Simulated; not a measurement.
Take the following structure.

```yaml
crystal:
  lattice:
    - [3.31447, 0.00000, 0.00000]
    - [-1.65724, 2.87042, 0.00000]
    - [0.00000, 0.00000, 17.85132]
  atoms:
    - { symbol: W, position: [0.33333, 0.66667, 0.50000] }
    - { symbol: Se, position: [0.66667, 0.33333, 0.40694] }
    - { symbol: Se, position: [0.66667, 0.33333, 0.59306] }
```

Say what kind of structure these coordinates give.

The solid is WSe2. One cell contains 1 W, 2 Se, 3 atoms in all. W is coordinated by six Se in a trigonal prismatic arrangement at 2.53 Å. Around each Se lie three W in a trigonal pyramidal arrangement at 2.53 Å. Some metal-metal contacts may not be counted. The contacts within bonding distance build WSe2 layers parallel to (001).

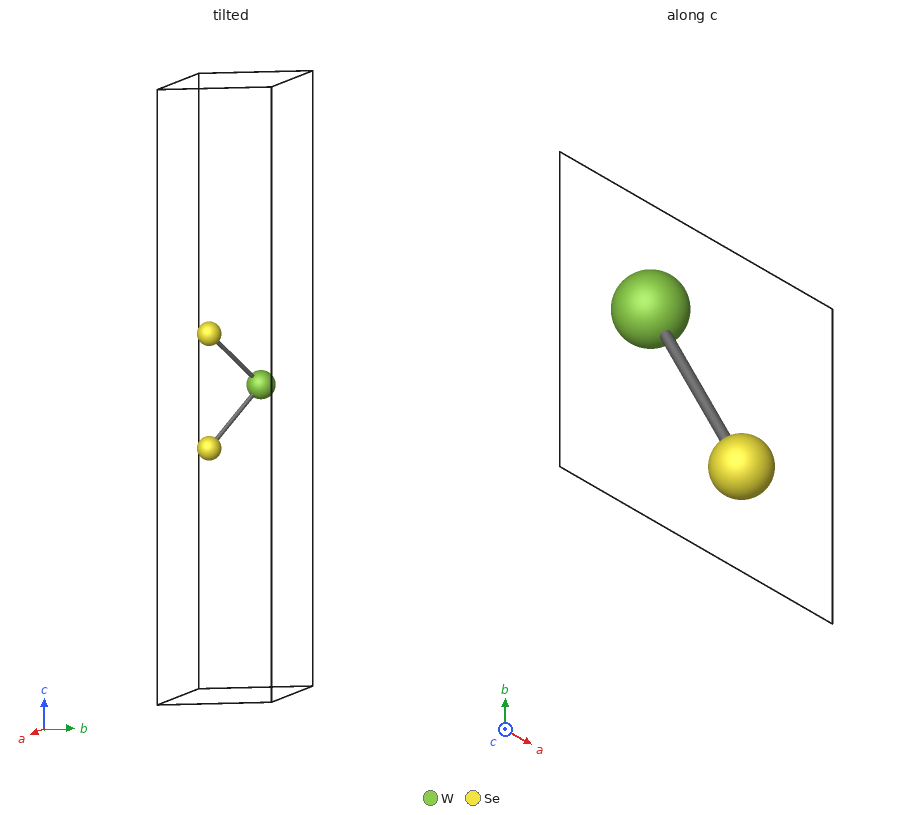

The crystal in a ball-and-stick representation, seen slightly off an axis and along the c axis. The frame is the simulation cell; atoms at its boundary are shown with their periodic copies. Colours: tungsten green, selenium yellow.

Source of the structure: a structure listed in the Materials Project, with elements exchanged, so it need not be a known form of the compound. Earlier steps of the study may have refined or changed the cell and positions. It was run through an electronic-structure code as a DFT input.

The run behind this (3 atoms in its input, 2 SCF iterations) took 52 s on one thread (processor not recorded). The command was `dft run input.yaml --threads 1 --pin off --max-ram 1331MiB --backend cpu --events-out ev --progress --plain --runs-dir out`. The program was a development build.
